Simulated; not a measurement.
# Fermi surface of VIr$_{3}$ (Pm-3m)

```cif
data_structure
_symmetry_space_group_name_H-M 'P 1'
_symmetry_Int_Tables_number 1
_cell_length_a 3.8120
_cell_length_b 3.8120
_cell_length_c 3.8120
_cell_angle_alpha 90.000
_cell_angle_beta 90.000
_cell_angle_gamma 90.000
_cell_volume 55.39
loop_
_atom_site_label
_atom_site_type_symbol
_atom_site_fract_x
_atom_site_fract_y
_atom_site_fract_z
_atom_site_occupancy
V1 V 0.00000 0.00000 0.00000 1
Ir1 Ir 0.00000 0.50000 0.50000 1
Ir2 Ir 0.50000 0.00000 0.50000 1
Ir3 Ir 0.50000 0.50000 0.00000 1
```

Method: DFT PBE, scalar-relativistic, plane waves, PAW; levels and slopes on a dense k mesh at the converged density. No spin polarisation. k mesh for the levels: 30×30×30. The geometry was not relaxed (residual pressure 6 GPa).

Part 1: The sheets

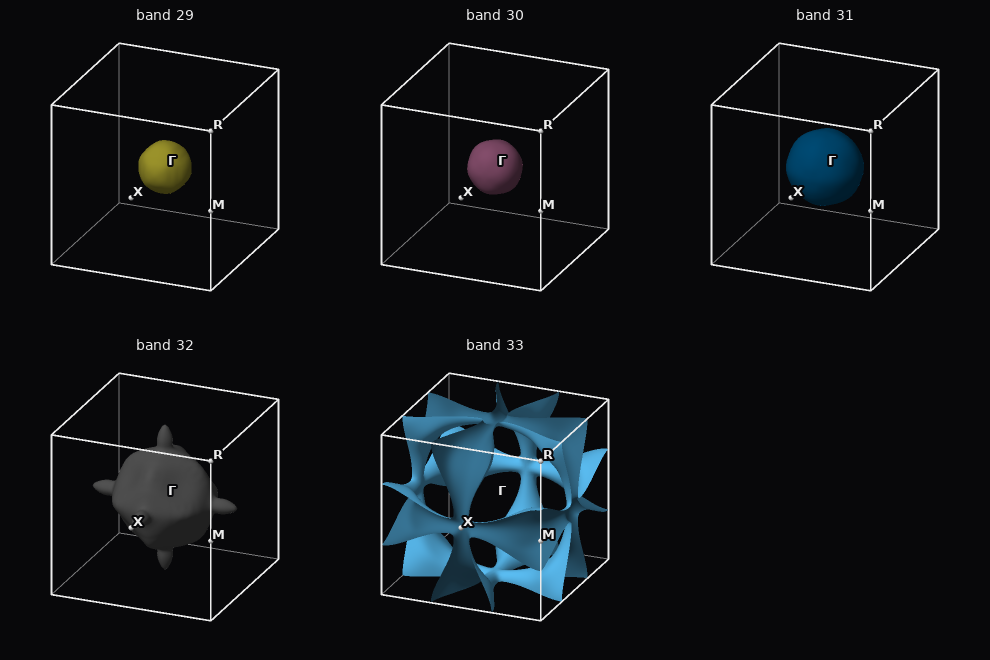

Computed Fermi surface of this crystal. Each panel holds one band. The brighter face of a sheet looks towards empty states.

**Describe the Fermi surface sheet by sheet.**

Five bands cross the Fermi level; this is a three-dimensional metal.

Band 29: one hole pocket centred at Γ (1.5 % of the zone).
Band 30: one hole pocket centred at Γ (1.7 % of the zone).
Band 31: one hole pocket centred at Γ (4.6 % of the zone).
Band 32: one hole pocket centred at Γ (11 % of the zone).
Band 33: an open electron network that joins neighbouring zones in all directions (19 % of the zone).

**What does the calculation give for N(E_F) and the Drude plasma frequency?**

The density of states at the Fermi level is 1.9 states/eV per primitive cell. The intraband plasma frequency is 5.3 eV in all directions.

Part 2: Nesting

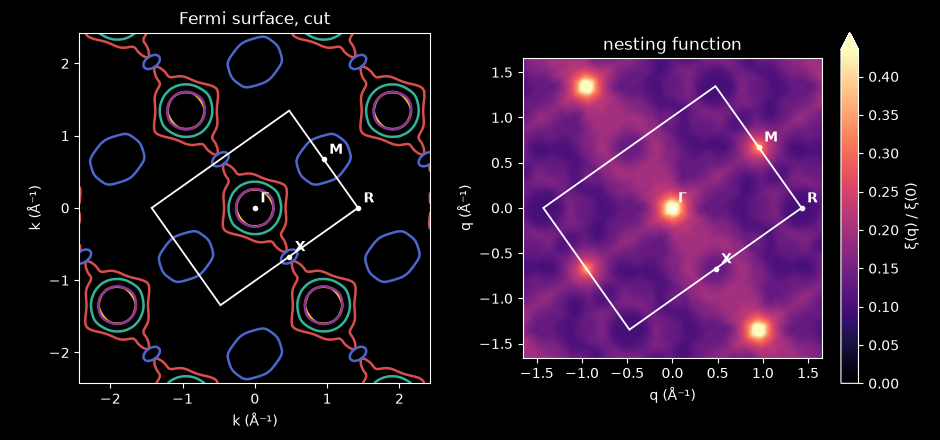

This crystal: a cut of the Fermi surface and the nesting function ξ(q) = Σ δ(ε_k) δ(ε_k+q) over all sheets (each δ a Gaussian as wide as the level changes between mesh points, at least 0.03 eV; heights depend on it), both in the plane through Γ, R and M.

**Where is the strongest nesting away from q = 0?**

The highest maximum lies at M, at q = (0.00, −0.50, −0.50) in units of the primitive reciprocal vectors. It reaches 0.40 of the value at q = 0, against a mean of 0.15. A peak of ξ alone doesn't prove an instability there.

Part 3: Cuts and bands

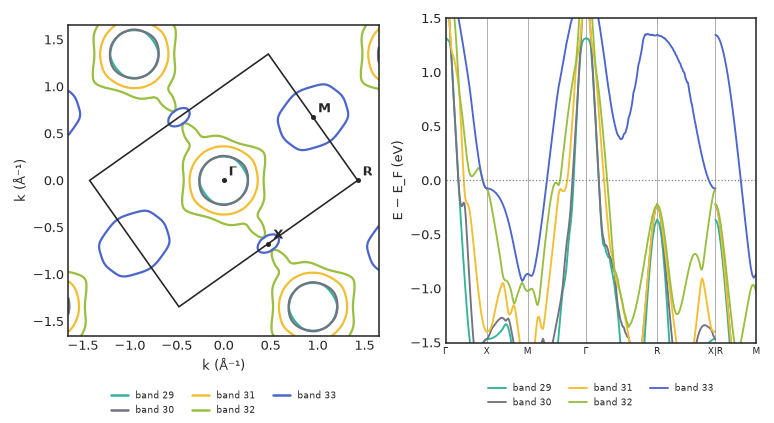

This crystal: cut through the Fermi surface in the plane through Γ, R and M, and the bands that cross the Fermi level.

**For each band, read its level at the labelled points (eV from the Fermi level).**

| band | Γ | R | M | X |
| --- | --- | --- | --- | --- |
| band 29 | +1.31 | −0.36 | below | −1.47 |
| band 30 | above | −0.22 | below | −1.47 |
| band 31 | above | −0.22 | below | −1.40 |
| band 32 | above | −0.22 | −1.02 | −0.07 |
| band 33 | above | +1.35 | −0.86 | −0.07 |

Negative values are filled states; "above" and "below" lie outside the plotted window.

Part 4: Speeds

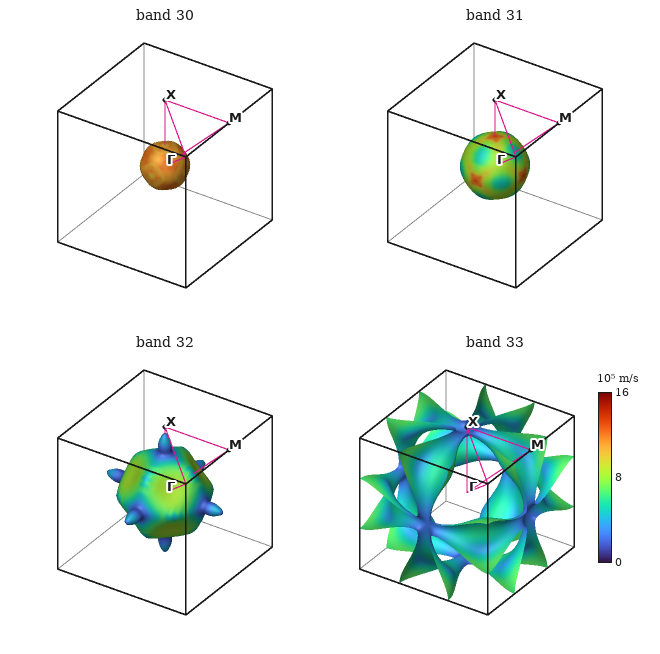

Fermi surface of this crystal (the four sheets of greatest area among five bands), coloured by the Fermi speed.

**Give the range and mean of the Fermi speed for each band.**

Band 30: 10 to 12 × 10⁵ m/s over most of the sheet, 11 × 10⁵ m/s on average over states. Band 31: 5.3 to 12 × 10⁵ m/s over most of the sheet, 7.5 × 10⁵ m/s on average over states. Band 32: 1.9 to 8.4 × 10⁵ m/s over most of the sheet, 4.8 × 10⁵ m/s on average over states. Band 33: 2.8 to 6.8 × 10⁵ m/s over most of the sheet, 4.6 × 10⁵ m/s on average over states.

**Which of these bands adds most to the density of states at the Fermi level?**

Band 33, with 1.1 of 1.9 states/eV per cell.

Spin-orbit coupling is left out; with Ir it can split, shift or remove sheets. A magnetic state wasn't tried and may lie lower. Necks and pockets thinner than about two mesh steps aren't resolved, so separate pockets may in truth be joined.

Time for the whole run: 36 s on 1 thread of Intel(R) Xeon(R) 6975P-C (Granite Rapids), with other jobs on the host, peak memory 0.95 GiB.
